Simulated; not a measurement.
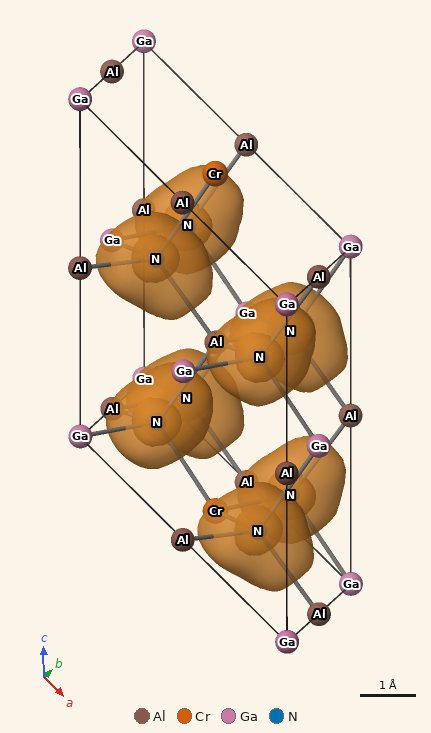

The picture shows: Al₄CrGa₃N₈ (cell with a defect). Isosurface of the ELF at 0.7 (orange), seen slightly off an axis. Core shells and regions of very low density are left out. Sticks mark near contacts.

Spin-polarised.

Computed with an electronic-structure code, DFT PBE, scalar-relativistic, plane waves, PAW.

Core electrons are frozen (PAW), and the valence fields are smoothed inside the atomic spheres.

```xyz
16
Lattice="3.1683 3.1683 -4.4631 -3.1683 3.1683 4.4631 3.1683 -3.1683 4.4631" Properties=species:S:1:pos:R:3 pbc="T T T"
Al    1.5961    1.5961    2.2315
Al    1.5722    1.5722    6.6948
Al   -1.5722    1.5722    6.6947
Al    1.5722   -1.5722    6.6947
Cr    0.0000    3.1683    0.0000
Ga    3.1683    0.0000    0.0000
Ga    0.0000    0.0000    0.0188
Ga    0.0000    0.0000    4.4443
N     1.6054    0.0000    3.2765
N    -1.5916    3.1683    3.3100
N     1.5915    3.1683    3.3099
N     1.5628    3.1683   -1.1867
N     0.0000    1.6054    1.1867
N     0.0000    1.5768    5.6164
N     0.0000    4.7311    1.1867
N     3.1683    1.5916    1.1532
```

Question: Describe the localisation domains.

Answer: The ELF exceeds this value in eight regions on N in which the atom's valence shell and bonds are merged, counted in one cell of 16 atoms. Regions shared between cells count once. Along the contacts the grid gives the following. Al–N (1.91 Å): the ELF peaks at about 0.90 between the atoms; a polar covalent bond. Cr–N (1.96 Å): the ELF peaks at about 0.85 in the valence shell of N, 0.6 Å from its nucleus, and is about 0.30 at the midpoint.

Question: How are the moments arranged in this solution?

Answer: A single local moment; site moments Cr: +2.2 μB in one cell of 16 atoms.

Timing: the PBE relaxation behind this (16 atoms in its input) took 23 s on 4 threads of Intel Xeon 6975P-C (Granite Rapids), with a peak memory of 0.9 GiB. The command was `dft run input.yaml --threads 4 --pin off --max-ram 8192MiB --backend cpu --events-out ev --progress --plain --runs-dir out`. The host was shared, so the time is rough. The program was a development build.
